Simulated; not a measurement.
System NiO₂ (space group R-3m, No. 166); source of the atomic positions: the end point of a relaxation at fixed volume with DFT r2SCAN, scalar-relativistic, plane waves, PAW.

```
Ni O
1.0
     2.76873    0.00000    0.00000
    -1.38437    2.39779    0.00000
     0.00000    0.00000   13.08022
Ni O
3 6
Direct
  0.00000 0.00000 0.00000
  0.66667 0.33333 0.33333
  0.33333 0.66667 0.66667
  0.00000 0.00000 0.73843
  0.33333 0.66667 0.92824
  0.66667 0.33333 0.07176
  0.00000 0.00000 0.26157
  0.33333 0.66667 0.40510
  0.66667 0.33333 0.59490
```

Describe the stacking along c, with columns A (0, 0), B (1/3, 2/3), C (2/3, 1/3) of the hexagonal mesh.

Ni(A) – O(C) – O(A) – Ni(C) – O(B) – O(C) – Ni(B) – O(A) – O(B) (nine layers in 13.08 Å).

O layers alone: CABCAB, the cubic close-packed type.

Ni: three octahedral sites in each hexagonal cell. Three of the six gaps between O layers are empty, 2.48 Å wide.

Polytype symbol 3R, the symbol of a layered MX2 polytype (number of slabs in the repeat and lattice).

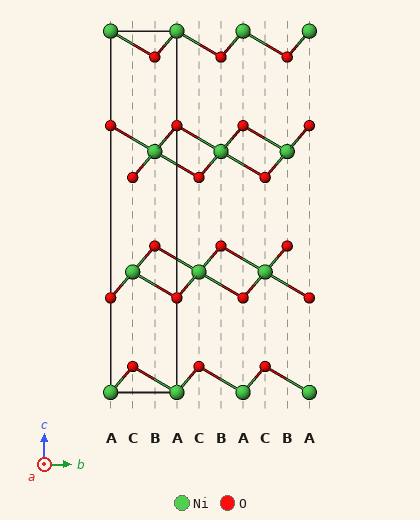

Projection along an edge of the hexagonal mesh, stacking direction c upwards. The dashed lines mark the three columns A (0, 0), B (1/3, 2/3) and C (2/3, 1/3). The sequence starts with the first layer at or above the cell's origin.

The r2SCAN fixed-volume relaxation behind this (3 atoms in its input) took 42 s of wall time on one thread (processor not recorded). The program was a development build.
